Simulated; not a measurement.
**From WSi2 to WC2**

System: WSi2 (I4/mmm, 3 atoms in the cell).
Method of the first run: DFT PBEsol, scalar-relativistic, plane waves, PAW, no spin polarisation.
System of the second run: WC2 (I4/mmm, 3 atoms in the cell).

On the first run: The structure derives from an entry of the Crystallography Open Database. On the second run: The structure was made by swapping elements on the sites of another compound; it need not be a known phase. It belongs to a series of runs on one base structure; here: Si -> C on all its sites. Text and figures count atoms from 1; the logs count them from 0 in places.

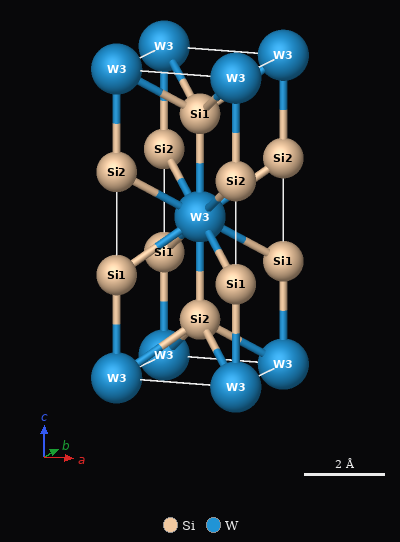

Fig. 1: The input geometry (ball-and-stick view of the cell 2 times as large as that of the calculation, set on its symmetry axes, seen slightly off an axis; atoms are numbered from 1 in the order of the input).

### The input, the first run
```yaml
crystal:
  lattice:
    - [-1.606, 1.606, 3.94]
    - [1.606, -1.606, 3.94]
    - [1.606, 1.606, -3.94]
  atoms:
    - { symbol: Si, position: [0.333, 0.333, 0.0] }
    - { symbol: Si, position: [0.667, 0.667, 0.0] }
    - { symbol: W, position: [0.0, 0.0, 0.0] }
basis:
  ecutwfc: 420
kpoints:
  mp_grid: { grid: [8, 8, 8] }
hamiltonian:
  xc: pbesol
scf:
  occupations: { method: gaussian, width: 0.1 }
output:
  forces: true
  stress: true
  eigenvalues: true
```

Launched with:
```bash
dft run input.yaml --threads 1 --pin off --max-ram 2560MiB --backend cpu --events-out ev --progress --plain --runs-dir out
```

Hardware: 1 thread of Intel Xeon @ 2.50GHz (Skylake/Cascade Lake), 64 GiB of memory available, shared host.

### Output, shortened to warnings, some set-up lines, iterations and results (the first run)
```
Basis set: ecut = 420 eV, 793 PW (Γ), FFT grids on a1+a3, a2+a3, a3, exchange–correlation on 48×48×64 points (8 copies of the dense FFT grid, shifted against one another)
Symmetry: 16 space group operations
k-points: 59 of 512
Initial density: superposition of atomic densities (neutral atoms: chi_scale 0, normalization atom), corrected by the library's trained network
[...]
SCF iter   1: F=—  HF=-11500.886622 eV  |F-HF|=—  |Δ(HF+E_count)|=         —  Δρ=4.35e-3  dr2=7.45e-3  ethr=1.77e-3  ⟨swp⟩=5.0  Hψ=5089  notcnv=0
SCF iter   2: F=—  HF=-11500.885513 eV  |F-HF|=—  |Δ(HF+E_count)|=   1.11e-3  Δρ=2.16e-3  dr2=9.95e-4  ethr=3.38e-5  ⟨swp⟩=1.0  Hψ=1358  notcnv=0
SCF iter   3: F=—  HF=-11500.885475 eV  |F-HF|=—  |Δ(HF+E_count)|=   3.82e-5  Δρ=6.53e-4  dr2=8.98e-5  ethr=4.52e-6  ⟨swp⟩=2.0  Hψ=1154  notcnv=0
SCF iter   4: F=—  HF=-11500.885467 eV  |F-HF|=—  |Δ(HF+E_count)|=   8.05e-6  Δρ=5.62e-5  dr2=1.12e-6  ethr=4.08e-7  ⟨swp⟩=2.6  Hψ=1315  notcnv=0
SCF iter   5: F=-11500.885467 eV  HF=-11500.885467 eV  |F-HF|=8.65e-9  |Δ(HF+E_count)|=   2.13e-7  Δρ=8.21e-6  dr2=2.46e-8  ethr=5.11e-9  ⟨swp⟩=2.5  Hψ=1312  notcnv=0
SCF iter   6: F=-11500.885467 eV  HF=-11500.885467 eV  |F-HF|=1.05e-9  |Δ(HF+E_count)|=   4.49e-9  Δρ=1.64e-6  dr2=1.56e-9  ethr=1.12e-10  ⟨swp⟩=2.4  Hψ=3058  notcnv=0
SCF 1 converged in 6 iterations: F = -11500.885467 eV  dr2 = 1.56e-9
SCF converged after 6 iterations
Free energy (F): -11500.885467 eV
Harris-Foulkes:  -11500.885467 eV  (|F-HF|=1.05e-9)
Internal energy: -11500.883155 eV  (E = F + TS)
E sigma→0 (E₀):  -11500.884311 eV
Entropy (-TS):   -0.002312 eV (-0.771 meV/atom)
Fermi energy:    16.451489 eV
--- Per-component energies (eV) ---
  E_band       = -84.163635
  E_kinetic    = 540.918800
  E_local      = -952.726068  (includes V_loc(G=0)·N_el)
  E_nonlocal   = 53.353682
  E_hartree    = 372.766580
  E_xc         = -379.280831
  E_vxc        = -338.520714  (∫ρ·V_xc dr)
  E_paw        = -9434.207377  (= ΣΔE_a)
  E_vpaw       = -132.723610  (= ΣTr[D̂ρ^β])
  E_aug_tail   = -0.000066  (compensation charges beyond the density's cutoff)
  E_ewald      = -1701.992787
  E_core_change = 0.284913  (= ΣΔE_core)
  E_smearing   = -0.002312  (= −TS)
  E_closure    = 0.000000  (closes the sum)
  Σ components = -11500.885467   (vs F -11500.885467, Δ=0.00e0)
--- Forces (eV/Å), atoms counted from 1 ---
  atom   1  Si     0.00000000     0.00000000     0.30260359
  atom   2  Si     0.00000000    -0.00000000    -0.30260359
  atom   3  W     -0.00000000     0.00000000    -0.00000000
  max |Σ_I F_I| component: 3.47e-17 eV/Å
--- Stress (GPa, compression-positive) ---
       -2.519147       0.000000       0.000000
        0.000000      -2.519147       0.000000
       -0.000000       0.000000      -5.517097
  P = ⅓ Tr σ = -3.5185 GPa (-35.185 kbar)
```

For the second run the input was changed thus:
```diff
-    - [-1.606, 1.606, 3.94]
-    - [1.606, -1.606, 3.94]
-    - [1.606, 1.606, -3.94]
+    - [-1.4027123353, 1.4027123353, 3.4233336199]
+    - [1.4027123353, -1.4027123353, 3.4233336199]
+    - [1.4027123353, 1.4027123353, -3.4233336199]
-    - { symbol: Si, position: [0.333, 0.333, 0.0] }
-    - { symbol: Si, position: [0.667, 0.667, 0.0] }
+    - { symbol: C, position: [0.3344989448, 0.3344989448, 0.0] }
+    - { symbol: C, position: [0.6655010552, 0.6655010552, 0.0] }
```

What does this change do to the results?

The total energies belong to different systems, so their difference says nothing on which is more stable or more accurate. The pressure goes from −3.52 to −10.88 GPa. The largest force goes from 0.303 to 0.455 eV/Å. The volume per atom goes from 13.55 to 8.98 Å³. The number of SCF iterations is the same. The plane waves at Γ go from 793 to 543.

### Output, shortened to warnings, some set-up lines, iterations and results (the second run)
```
Basis set: ecut = 420 eV, 543 PW (Γ), exchange–correlation on 54×54×54 points (8 copies of the dense FFT grid, shifted against one another)
Symmetry: 16 space group operations
k-points: 59 of 512
Initial density: superposition of atomic densities (neutral atoms: chi_scale 0, normalization atom), corrected by the library's trained network
[...]
SCF iter   1: F=—  HF=-10746.418328 eV  |F-HF|=—  |Δ(HF+E_count)|=         —  Δρ=2.34e-2  dr2=1.91e-1  ethr=1.77e-3  ⟨swp⟩=5.4  Hψ=4390  notcnv=0
SCF iter   2: F=—  HF=-10746.380952 eV  |F-HF|=—  |Δ(HF+E_count)|=   3.74e-2  Δρ=7.19e-3  dr2=1.16e-2  ethr=8.67e-4  ⟨swp⟩=2.0  Hψ=1564  notcnv=0  defer=4
SCF iter   3: F=—  HF=-10746.378655 eV  |F-HF|=—  |Δ(HF+E_count)|=   2.30e-3  Δρ=2.89e-3  dr2=1.82e-3  ethr=5.26e-5  ⟨swp⟩=2.2  Hψ=1118  notcnv=0  defer=4
SCF iter   4: F=—  HF=-10746.378238 eV  |F-HF|=—  |Δ(HF+E_count)|=   4.18e-4  Δρ=3.63e-4  dr2=2.12e-5  ethr=8.28e-6  ⟨swp⟩=2.1  Hψ=1271  notcnv=0  defer=4
SCF iter   5: F=—  HF=-10746.378233 eV  |F-HF|=—  |Δ(HF+E_count)|=   4.93e-6  Δρ=5.40e-5  dr2=5.57e-7  ethr=9.61e-8  ⟨swp⟩=2.4  Hψ=1370  notcnv=0  defer=4
SCF iter   6: F=-10746.378233 eV  HF=-10746.378233 eV  |F-HF|=8.07e-9  |Δ(HF+E_count)|=   2.07e-8  Δρ=7.15e-6  dr2=1.35e-8  ethr=4.55e-10  ⟨swp⟩=6.3  Hψ=4253  notcnv=0
SCF 1 converged in 6 iterations: F = -10746.378233 eV  dr2 = 1.35e-8
SCF converged after 6 iterations
Free energy (F): -10746.378233 eV
Harris-Foulkes:  -10746.378233 eV  (|F-HF|=8.07e-9)
Internal energy: -10746.373699 eV  (E = F + TS)
E sigma→0 (E₀):  -10746.375966 eV
Entropy (-TS):   -0.004534 eV (-1.511 meV/atom)
Fermi energy:    18.838340 eV
--- Per-component energies (eV) ---
  E_band       = -48.317436
  E_kinetic    = 621.082324
  E_local      = -743.739898  (includes V_loc(G=0)·N_el)
  E_nonlocal   = 55.414249
  E_hartree    = 256.878953
  E_xc         = -360.368152
  E_vxc        = -356.949028  (∫ρ·V_xc dr)
  E_paw        = -8624.429208  (= ΣΔE_a)
  E_vpaw       = -137.884884  (= ΣTr[D̂ρ^β])
  E_aug_tail   = -0.000035  (compensation charges beyond the density's cutoff)
  E_ewald      = -1951.475926
  E_core_change = 0.263993  (= ΣΔE_core)
  E_smearing   = -0.004534  (= −TS)
  E_closure    = 0.000000  (closes the sum)
  Σ components = -10746.378233   (vs F -10746.378233, Δ=0.00e0)
--- Forces (eV/Å), atoms counted from 1 ---
  atom   1  C      0.00000000     0.00000000     0.45515774
  atom   2  C     -0.00000000    -0.00000000    -0.45515774
  atom   3  W      0.00000000     0.00000000    -0.00000000
  max |Σ_I F_I| component: 5.55e-17 eV/Å
--- Stress (GPa, compression-positive) ---
       -8.116068       0.000000       0.000000
        0.000000      -8.116068       0.000000
       -0.000000       0.000000     -16.409076
  P = ⅓ Tr σ = -10.8804 GPa (-108.804 kbar)
```

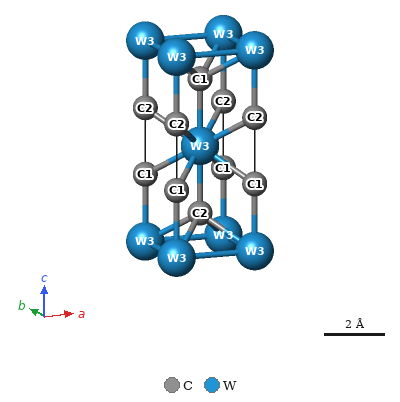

Fig. 2: The input structure of the second run (ball-and-stick view of the cell 2 times as large as that of the calculation, set on its symmetry axes, seen slightly off an axis; atoms are numbered from 1 in the order of the input).

### The two runs side by side

| quantity | the first run | the second run |
| --- | --- | --- |
| outcome | converged | converged |
| free energy per atom (eV) | −3833.6285 | −3582.1261 |
| energy per atom, smearing taken to zero (eV) | −3833.6281 | −3582.1253 |
| gap on the mesh (eV) | 0.00 | 0.00 |
| pressure (GPa) | −3.52 | −10.88 |
| volume per atom (Å³) | 13.55 | 8.98 |
| largest force (eV/Å) | 0.303 | 0.455 |
| SCF iterations | 6 | 6 |
| irreducible k-points | 59 | 59 |
| plane waves at Γ | 793 | 543 |
| wall time (shared host) | 2.4 s | 2 s |

For both runs: Spin–orbit coupling is left out, which matters for W.
